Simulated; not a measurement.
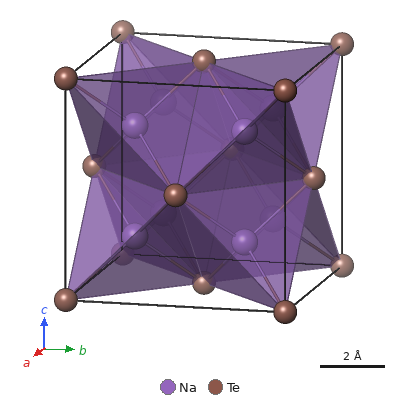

Polyhedral drawing of the structure, looking slightly off an axis. Lines trace the edges of the conventional unit cell.

Na₂Te, space group Fm-3m (No. 225), a = 7.09 Å, b = 7.09 Å, c = 7.09 Å, α = 90.00°, β = 90.00°, γ = 90.00°.

All computed values are from the program, DFT LDA, scalar-relativistic, plane waves, PAW. Settings: cutoff 420 eV, k-points about 0.26 Å⁻¹ apart, Gaussian smearing of 0.05 eV, no spin polarisation.

How large a gap does the method give, if there is one?

A semiconductor at this level, with a gap of 2.08 eV on the k-mesh (the true edges may lie between mesh points, so the gap can be somewhat smaller).

What is the computed pressure?

The computed pressure is 0.2 GPa (compressed: it would expand).

It goes back to a structure as deposited in the Crystallography Open Database. The cell was then strained or its atoms displaced on purpose. It was run through an electronic-structure code as a DFT input.

Timing: the LDA single point behind this (3 atoms in its input) needed 0.63 s (wall time) on one thread (processor not recorded). The program was a development build.
